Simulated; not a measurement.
This input was run:

```
crystal:
  lattice:
    - [4.905293607, 0.0, 0.0]
    - [0.0, 4.905293607, 0.0]
    - [0.0, 0.0, 4.905293607]
  atoms:
    - { symbol: Al, position: [0.8443616797, 0.8443616797, 0.8443616797] }
    - { symbol: Al, position: [0.6556383203, 0.1556383203, 0.3443616797] }
    - { symbol: Al, position: [0.3443616797, 0.6556383203, 0.1556383203] }
    - { symbol: Al, position: [0.1556383203, 0.3443616797, 0.6556383203] }
    - { symbol: Pd, position: [0.1476904425, 0.1476904425, 0.1476904425] }
    - { symbol: Pd, position: [0.3523095575, 0.8523095575, 0.6476904425] }
    - { symbol: Pd, position: [0.6476904425, 0.3523095575, 0.8523095575] }
    - { symbol: Pd, position: [0.8523095575, 0.6476904425, 0.3523095575] }
basis:
  ecutwfc: 420
kpoints:
  mp_grid: { grid: [8, 8, 8] }
  band_path:
    path:
      - [[0.0, 0.0, 0.0], [0.0, 0.5, 0.0], [0.5, 0.5, 0.0], [0.0, 0.0, 0.0], [0.5, 0.5, 0.5], [0.0, 0.5, 0.0]]
      - [[0.5, 0.5, 0.5], [0.5, 0.5, 0.0], [0.5, 0.0, 0.0]]
    npoints: 14
hamiltonian:
  xc: pbe
scf:
  occupations: { method: gaussian, width: 0.1 }
  n_extra_bands: 20
output:
  forces: true
  stress: true
  eigenvalues: true
  populations: true
  dos: { projected: true, de: 0.02, nscf_kmesh: { grid: [10, 10, 10] } }
  bader: true
  write_density: true
  write_potential: true
  elf: true
  volumetric_format: npy
```

Command:
```bash
dft run input.yaml --threads 1 --pin off --max-ram 2560MiB --backend cpu --events-out ev --progress --plain --runs-dir out
```

What does the calculation give for the electronic structure? The path is Γ–X–M–Γ–R–X|R–M–X1.

A metal: 4 bands cross the Fermi level along this path. Bands cross the Fermi level on every line of the path. At X1 the nearest levels lie 0.54 eV below and 1.24 eV above the Fermi level. The density of states at the Fermi level isn't well fixed here: it changes fast, and within 0.3 eV it runs from 0.79 to 3.8 per eV and cell.

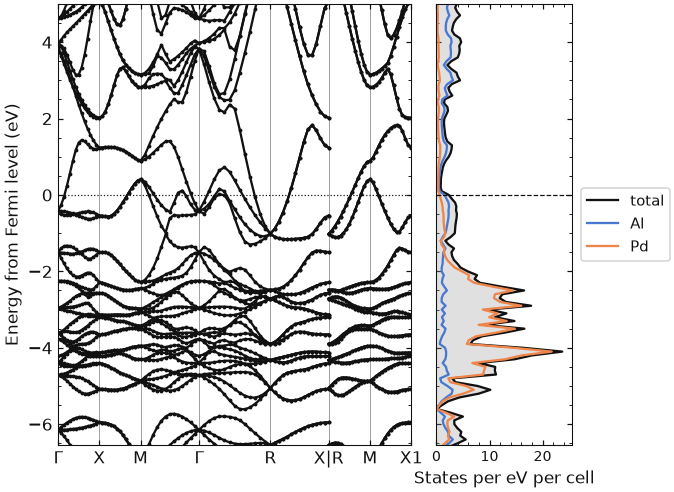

Band structure and density of states. Energies are counted from the Fermi level. The partial curves are projected on Löwdin-orthogonalised atomic shells.

The PBE single point behind this (8 atoms in its input) took 1.8 min on one thread of Intel Xeon 6975P-C (Granite Rapids), with a peak memory of 0.72 GiB. The host was shared, so the time is rough. The program was a development build.
